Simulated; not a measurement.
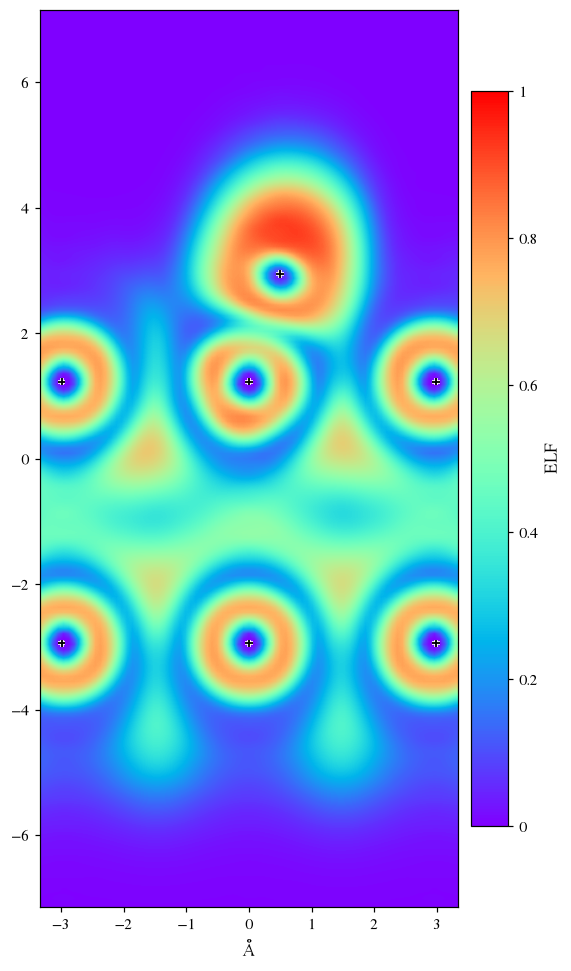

The electron localisation function on a plane through atoms (crosses mark nuclei in the plane).

All numbers below come from an electronic-structure code, DFT PBE, scalar-relativistic, plane waves, PAW.

Candidates:
A. Ta12N (slab), a = 5.97 Å, b = 5.97 Å, c = 19.68 Å, α = 90.00°, β = 90.00°, γ = 90.00°. Relaxed with some atoms or directions held in place (force components of up to 0.9 eV/Å remain); computed without spin polarisation; PAW files of the earlier set (soft_1).
B. SnO, a = 3.87 Å, b = 3.87 Å, c = 5.07 Å, α = 90.00°, β = 90.00°, γ = 90.00°. Space group P4/nmm; PAW files of the earlier set (soft_1).

Which candidate gave the map?

Candidate A: Ta12N on the (100) plane of the calculation cell, a cut from vacuum to vacuum, which holds Ta and N. Ta–N (1.79 Å): the ELF peaks at about 0.80 in the valence shell of N, 0.5 Å from its nucleus, and drops to about 0.45 between the two atoms. Ta–Ta (2.99 Å): the ELF is about 0.35 at the midpoint.

Wall times: PBE relaxation (13 atoms), 60 s on 4 threads; PBE cell relaxation (4 atoms), 2.4 min on one thread. They ran on Intel Xeon Platinum 8259CL (Skylake/Cascade Lake). This isn't a like-for-like benchmark. The hosts were shared with other jobs. The program was a development build.
